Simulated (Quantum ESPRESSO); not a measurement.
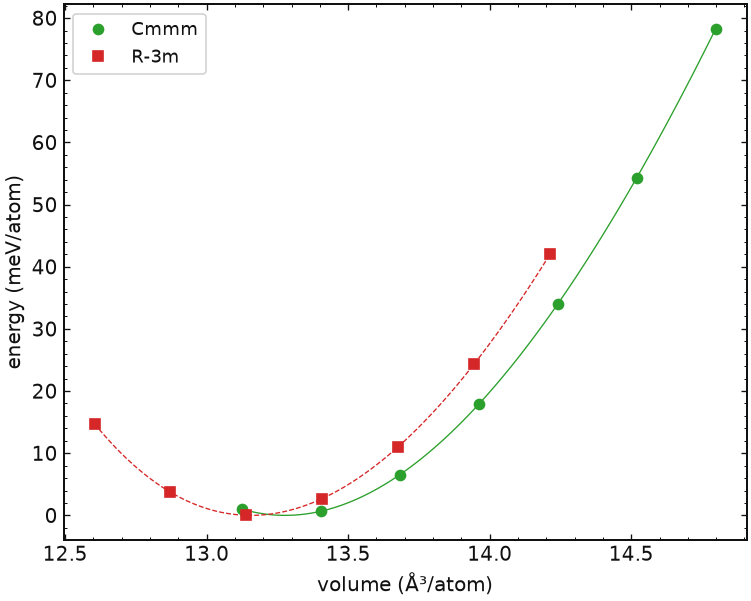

Plotted: energy against volume, with one curve for each structure, for CuPd. Each energy curve has its own zero, so the curves don't rank the structures.

How it was computed, with Quantum ESPRESSO 7.5: plane-wave DFT, no spin polarisation; energies at scaled volumes of the given cell, shape and fractions fixed, counted from the fit's minimum, third-order Birch-Murnaghan fit. Level: PBEsol.

occupations Fermi–Dirac; smearing width 0.05 eV; potentials GBRV 1.5 PBEsol; wave cutoff 761.9 eV; density cutoff 6095 eV.

Settings that differ: Cmmm: k mesh 11×11×7; R-3m: k mesh 11×11×11.

Tabulate the plotted points.

Cmmm:
```
volume (Å³/atom)  energy (meV/atom)
           13.12               1.03
           13.40               0.66
           13.68               6.51
           13.96              17.85
           14.24              33.97
           14.52              54.30
           14.80              78.28
```

R-3m:
```
volume (Å³/atom)  energy (meV/atom)
           12.60              14.74
           12.87               3.73
           13.14               0.01
           13.41               2.70
           13.68              11.04
           13.94              24.34
           14.21              41.98
```

Limits of the calculation: the atomic fractions, and in a volume scan the shape, are frozen while scaling, which makes layered, chain and framework solids too stiff.

Of two timed runs behind this (PBEsol equation of state; inputs of 2 atoms), the shorter took 2.2 min of wall time and the longer 18 min, on 2 MPI ranks of AMD EPYC 9R45 (Zen 5) or Intel Xeon Platinum 8259CL (Skylake/Cascade Lake). Launch command: `OMP_NUM_THREADS=1 mpirun -n 2 pw.x -nk 2 -in pw.in > pw.out`. The hosts were shared with other jobs, which can slow a run.
